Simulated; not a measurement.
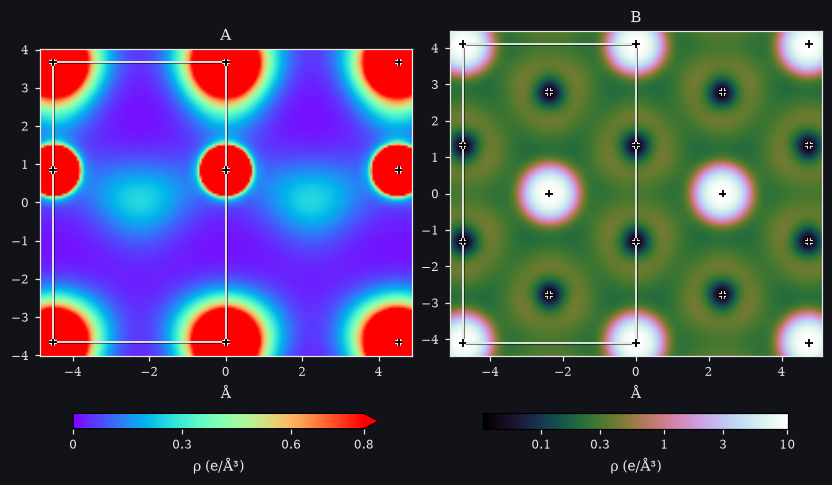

The valence electron density of 2 systems, each on a plane through atoms (crosses mark nuclei in the plane).

Method: Kohn-Sham DFT of a periodic cell, r2SCAN, built-in PAW.

System 1: TiSi2, the (001) plane of the conventional cell. Space group Fddd; a cell that goes back to a database of computed crystals (as listed there, or changed since), not necessarily the ambient phase.

System 2: MgTe, the (100) plane of the conventional cell. Space group P6₃mc.

```cif
data_structure
_symmetry_space_group_name_H-M 'P 1'
_symmetry_Int_Tables_number 1
_cell_length_a 4.5200
_cell_length_b 4.5200
_cell_length_c 7.3300
_cell_angle_alpha 90.000
_cell_angle_beta 90.000
_cell_angle_gamma 120.000
_cell_volume 129.69
loop_
_atom_site_label
_atom_site_type_symbol
_atom_site_fract_x
_atom_site_fract_y
_atom_site_fract_z
_atom_site_occupancy
Te1 Te 0.66667 0.33333 0.88500 1
Te2 Te 0.33333 0.66667 0.38500 1
Mg1 Mg 0.66667 0.33333 0.50000 1
Mg2 Mg 0.33333 0.66667 0.00000 1
```

Match each panel to its system.

Answer. Panel A is system 2, MgTe: the plane holds Te and Mg. Mg–Te (2.82 Å): ρ is about 0.3 e/Å³ halfway. Panel B is system 1, TiSi2: the plane holds Ti and Si. Ti–Si (2.72 Å): ρ at the midpoint is about 0.27 e/Å³.

Wall times: r2SCAN band structure (4 atoms), 35 s on one thread of Intel Xeon at 2.3 GHz; r2SCAN cell relaxation (6 atoms), 40 s on 2 threads of Arm Neoverse V2. The times give a sense of scale, and aren't a controlled comparison. The hosts were shared with other jobs. The program was a development build.
